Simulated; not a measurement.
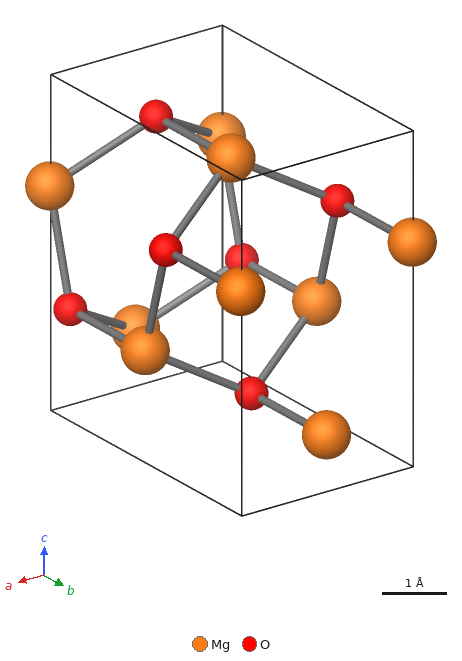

Lattice vibrations of a crystal of MgO, space group P6₃mc (No. 186), at the zone centre of a doubled cell. A ball-and-stick model of the cell of the calculation, seen from a free direction.

The calculation used an electronic-structure code, DFT PBE, scalar-relativistic, plane waves, PAW. Settings: plane-wave cutoff 420 eV; k-point mesh 8 × 6 × 4; occupations gaussian; smearing width 0.05 eV; no spin polarisation.

Frequencies are those without the non-analytic (LO–TO) term.

Question: Give the spectrum at this point.

Answer: The calculation's cell holds 8 atoms, so there are 21 modes besides the translations, in 18 levels. No level is unstable.

| level | degeneracy | frequency (cm⁻¹) | origin |
| --- | --- | --- | --- |
| 1 | 1 | 151 | zone boundary |
| 2 | 2 | 186 | zone centre |
| 3 | 1 | 233 | zone boundary |
| 4 | 1 | 271 | zone boundary |
| 5 | 1 | 326 | zone boundary |
| 6 | 1 | 372 | zone boundary |
| 7 | 1 | 406 | zone boundary |
| 8 | 1 | 428 | zone centre |
| 9 | 1 | 430 | zone centre |
| 10 | 1 | 457 | zone boundary |
| 11 | 1 | 482 | zone boundary |
| 12 | 1 | 494 | zone boundary |
| 13 | 2 | 498 | zone centre |
| 14 | 2 | 502 | zone centre |
| 15 | 1 | 505 | zone boundary |
| 16 | 1 | 516 | zone centre |
| 17 | 1 | 532 | zone boundary |
| 18 | 1 | 550 | zone boundary |

The displacement patterns, 6 of the levels:

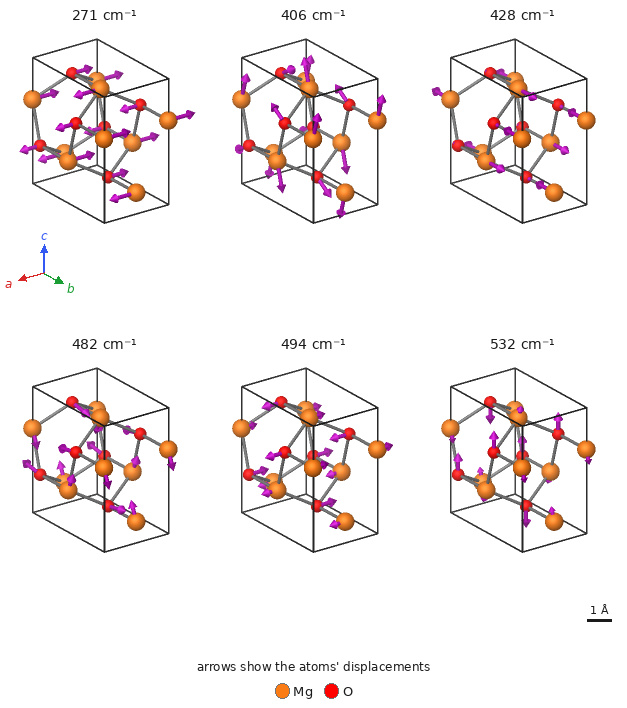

Run time: the PBE phonon run behind this needed 63 s of wall time on 2 threads of Intel Xeon Platinum 8488C (Sapphire Rapids), with a peak memory of 0.62 GiB. Command: `dft run input.yaml --threads 2 --pin off --max-ram 5120MiB --backend cpu --events-out ev --progress --plain --runs-dir out`. The host was shared with other jobs. The program was a development build.
